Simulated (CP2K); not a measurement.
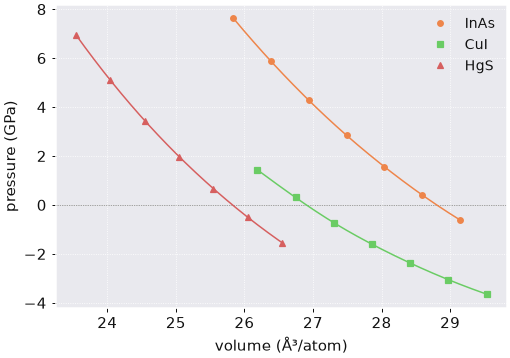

The plot gives the computed pressure against volume, with one curve for each compound, for CuI, HgS and InAs (all in space group F-43m (No. 216)).

Method: DFT in Gaussian orbitals with a plane-wave density, no spin polarisation; energies at scaled volumes of the given cell, shape and fractions fixed, counted from the fit's minimum, third-order Birch-Murnaghan fit (CP2K 2026.2). Level: PBEsol.

```json
{"setting": "k mesh", "value": "8×8×8"}
{"setting": "occupations", "value": "Fermi–Dirac"}
{"setting": "potentials", "value": "GTH PBE with UZH TZVP basis"}
{"setting": "density cutoff", "value": "6123 eV"}
```

Settings that differ: InAs: smearing width 0.05 eV; CuI: smearing width 0.1 eV; HgS: smearing width 0.05 eV.

Tabulate the plotted points.

InAs:
```csv
volume (Å³/atom),pressure (GPa)
25.84,7.63
26.39,5.87
26.94,4.28
27.49,2.85
28.04,1.57
28.59,0.42
29.14,-0.60
```

CuI:
```csv
volume (Å³/atom),pressure (GPa)
26.19,1.44
26.75,0.31
27.30,-0.72
27.86,-1.60
28.42,-2.37
28.97,-3.05
29.53,-3.64
```

HgS:
```csv
volume (Å³/atom),pressure (GPa)
23.54,6.95
24.05,5.10
24.55,3.45
25.05,1.98
25.55,0.67
26.05,-0.50
26.55,-1.54
```

Keep in mind: spin-orbit coupling left out, heavy elements (HgS).

Time and hardware: 3 timed runs behind this (PBEsol equation of state; inputs of 2 atoms) took 2 to 3.1 min of wall time each, on 2 threads of Arm Neoverse V1 or Arm Neoverse V2. The hosts were shared, so the times are rough.
